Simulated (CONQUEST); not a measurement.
Electronic-structure run of MgTl

MgTl (2 atoms in the cell), computed with Kohn-Sham DFT of a periodic cell, LDA-PZ, PseudoDojo NC LDA, no spin polarisation (CONQUEST 1.3).

The structure derives from an entry of the Crystallography Open Database. The geometry was changed: volume scaled by 0.96.

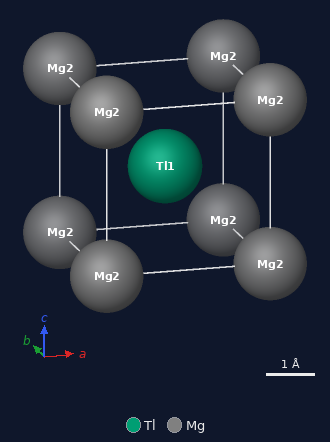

**Figure 1.** The input geometry (spheres-only view of the cell of the calculation, seen slightly off an axis; atoms are numbered from 1 in the order of the input).

The input
```
IO.Title MgTl
IO.Coordinates coords.dat
IO.FractionalAtomicCoords T
IO.Iprint 2
IO.Iprint_init 1
General.NumberOfSpecies 2
General.PseudopotentialType hamann
General.FunctionalType 1
General.DifferentFunctional T
AtomMove.TypeOfRun static
AtomMove.FullStress T
Grid.GridCutoff 120
DM.SolutionMethod diagon
Diag.MPMesh F
Diag.kT 0.00036749
minE.SCTolerance 1e-6
SC.MaxIters 100
General.PartitionMethod Hilbert
minE.SelfConsistent F
General.LoadRho T
Diag.KspaceLines T
Diag.NumKptLines 6
Diag.NumKpts 6
IO.writeDOS T
%block ChemicalSpeciesLabel
1 204.380 Tl
2 24.310 Mg
%endblock
%block Diag.KpointLines
0.000000 0.000000 0.000000
0.000000 0.500000 0.000000
0.000000 0.500000 0.000000
0.500000 0.500000 0.000000
0.500000 0.500000 0.000000
0.000000 0.000000 0.000000
0.000000 0.000000 0.000000
0.500000 0.500000 0.500000
0.500000 0.500000 0.500000
0.000000 0.500000 0.000000
0.500000 0.500000 0.000000
0.500000 0.500000 0.500000
%endblock
```

Machine: 1 thread of AMD EPYC (Zen 5), 16 GiB of memory available, shared host.

Launch command:
```bash
Conquest (self-consistent run, then this one in the same folder)
```

Log
```
Simulation cell dimensions:     6.7633 a0 x     6.7633 a0 x     6.7633 a0

      Atomic coordinates (a0)
         Atom         X         Y         Z  Species
            1    3.3816    3.3816    3.3816        1
            2    0.0000    0.0000    0.0000        2

WARNING: matrix size is a prime number      19

WARNING: prime: set block_size_c = block_size_r = 1

    Using
        This calculation includes non-local pseudopotentials,
         with a maximum core radius of      9.03060065

    Job title: MgTl
    Job to be run: static calculation

    Ground state search:
      Support functions represented with PAO basis
      1:1 PAO to SF mapping
      Non-spin-polarised electrons
      Solving for the K matrix using diagonalisation
      Using Fermi-Dirac smearing

    Integration grid size:     36 x   36 x   36

    Integration grid spacing:  0.188 a0 x 0.188 a0 x 0.188 a0

    Number of species:  2
    --------------------------------------------------------
    |   #  mass (au)  Charge (e)  SF Rad (a0)  NSF  Label  |
    --------------------------------------------------------
    |   1    204.380      13.000        8.454   13  Tl     |
    |   2     24.310      10.000        9.393    6  Mg     |
    --------------------------------------------------------

    The functional used will be LDA PZ81

           radial cut-off to be used is taken to be max PAO cut-off radius for this species:    8.200697

           greatest ang. mom. for making density from PAOs:  2

           radial cut-off to be used is taken to be max PAO cut-off radius for this species:    9.030601

           greatest ang. mom. for making density from PAOs:  1
    Minimum blocs/proc is      729. Maximum blocs/proc is      729
    set_atom_dens: In set_atomic_density, electrons :      23.000000000000
 matrix_size & matrix_size_padH =           19          19

    Screened ion int: energy:     -90.596345105760 Ha

          Harris-Foulkes Energy            :      -119.862500470716341 Ha
          GroundState Energy (E-(1/2)TS)   :      -119.862503902024145 Ha
          Free Energy (E-TS)               :      -119.862507333331962 Ha
          DFT Total Energy                 :      -119.794093842180644 Ha
          Total number of electrons        :        23.000018090399077
      | Number of electrons      =        23.000018
      |* band energy as 2Tr[K.H] =       -23.776364880215496 Ha
      |  screened ion-ion energy =       -90.596345105759553 Ha
      |  Ha correction           =         0.642339694433665 Ha
      |  XC correction           =        -6.132130179174953 Ha
      | GS Energy as E-(1/2)TS   =      -119.862503902024145 Ha
      | Free Energy as E-TS      =      -119.862507333331962 Ha
      |* Harris-Foulkes energy   =      -119.862500470716341 Ha
      |* DFT total energy        =      -119.794093842180644 Ha
      |  estimated accuracy      =        -0.068406628535698 Ha
    get_E_and_F: Change in energy during last step of electronic optimisation:  0.00000E+00

    BIBLIOGRAPHY: Please consider citing the following references in the conquest.bib file

    CONQUEST:         Bowler2002pt, Miyazaki2004, Nakata2020
    Basis:            Bowler2019
    DM:               Bowler:2006xr
    Pseudopotentials: Hamann2013, Bowler2019
    XC functional:    Perdew1981

    Warnings written to file Conquest_warnings; please check
```

File coords.dat
```
    6.7632673673     0.0000000000     0.0000000000
    0.0000000000     6.7632673673     0.0000000000
    0.0000000000     0.0000000000     6.7632673673
2
  0.5000000000   0.5000000000   0.5000000000 1 T T T
  0.0000000000   0.0000000000   0.0000000000 2 T T T
```

Key numbers

```csv
quantity,value
outcome,converged
space group (tolerance 0.01 Å),Pm-3m (221)
electrons treated,23
Fermi energy of the self-consistent step,−4.392 eV
gap on the band path,0.00 eV
wall time,2.9 s
peak memory,0.2 GiB
```

Notes

Settings noted for this run: General.PartitionMethod set to Hilbert. Further notes kept with the run: read_and_write: Functional in input file differs to pseudopotential but proceeding: 1 -1012; readDiagInfo: matrix size is a prime number 19; readDiagInfo: prime: set block_size_c = block_size_r = 1. Points of doubt noted for this run: small atomic basis. Spin–orbit coupling is left out, which matters for Tl.
